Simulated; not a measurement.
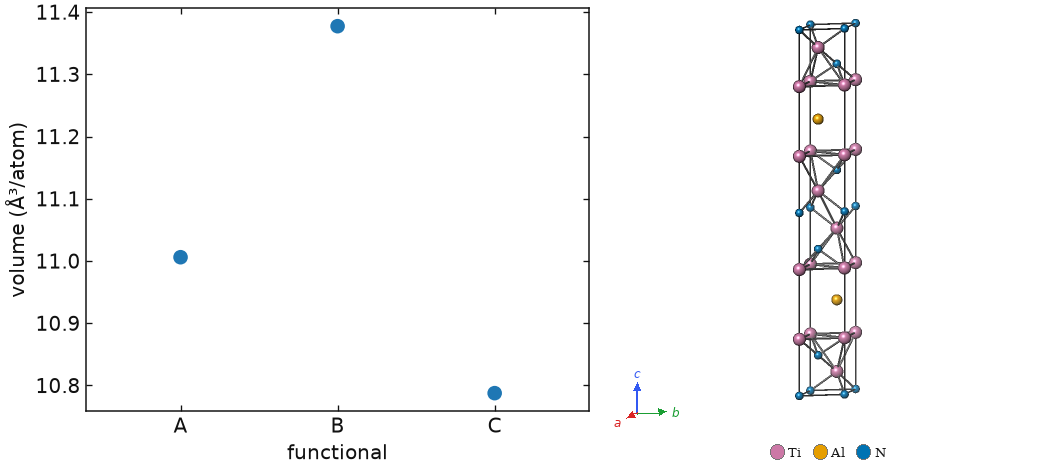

The figure shows the volume by functional for Ti₄AlN₃, space group P6_3/mmc (No. 194). The labels are replaced by letters. In alphabetical order the cases are: LDA; PBE; PBE+D3(BJ). The conventional cell is drawn beside the plot.

Structure:
```cif
data_structure
_symmetry_space_group_name_H-M 'P 1'
_symmetry_Int_Tables_number 1
_cell_length_a 2.9910
_cell_length_b 2.9910
_cell_length_c 23.3960
_cell_angle_alpha 90.000
_cell_angle_beta 90.000
_cell_angle_gamma 120.000
_cell_volume 181.26
loop_
_atom_site_label
_atom_site_type_symbol
_atom_site_fract_x
_atom_site_fract_y
_atom_site_fract_z
_atom_site_occupancy
Ti1 Ti 0.00000 0.00000 0.15470 1
Ti2 Ti 0.00000 0.00000 0.65470 1
Ti3 Ti 0.00000 0.00000 0.34530 1
Ti4 Ti 0.00000 0.00000 0.84530 1
Ti5 Ti 0.33333 0.66667 0.05420 1
Ti6 Ti 0.66667 0.33333 0.55420 1
Ti7 Ti 0.33333 0.66667 0.44580 1
Ti8 Ti 0.66667 0.33333 0.94580 1
Al1 Al 0.33333 0.66667 0.25000 1
Al2 Al 0.66667 0.33333 0.75000 1
N1 N 0.00000 0.00000 0.00000 1
N2 N 0.00000 0.00000 0.50000 1
N3 N 0.66667 0.33333 0.10496 1
N4 N 0.33333 0.66667 0.60496 1
N5 N 0.66667 0.33333 0.39504 1
N6 N 0.33333 0.66667 0.89504 1
```

Computed with an electronic-structure code: volume and cell lengths of one structure relaxed by several density functionals; plane waves with PAW datasets, Γ-centred k mesh. All runs: no spin polarisation.

```csv
setting,value
occupations,Gaussian
smearing width,0.1 eV
```

The space group named is that of the starting cell.

Which letter stands for which functional?

Answer. A: PBE+D3(BJ) (11.0 Å³/atom); B: PBE (11.4 Å³/atom); C: LDA (10.8 Å³/atom).

Wall-clock times with 16 atoms in the input, where recorded: PBE cell relaxation, 92 s; PBE+D3(BJ) cell relaxation, 2.1 min; LDA cell relaxation, 2.1 min. They ran on 4 threads of Intel Xeon at 2.7 GHz. Launch command: `dft run input.yaml --threads 4 --pin off --max-ram 10240MiB --backend cpu --events-out ev --progress --plain --runs-dir out`. This isn't a like-for-like benchmark. The hosts were shared with other jobs. The program was a development build.
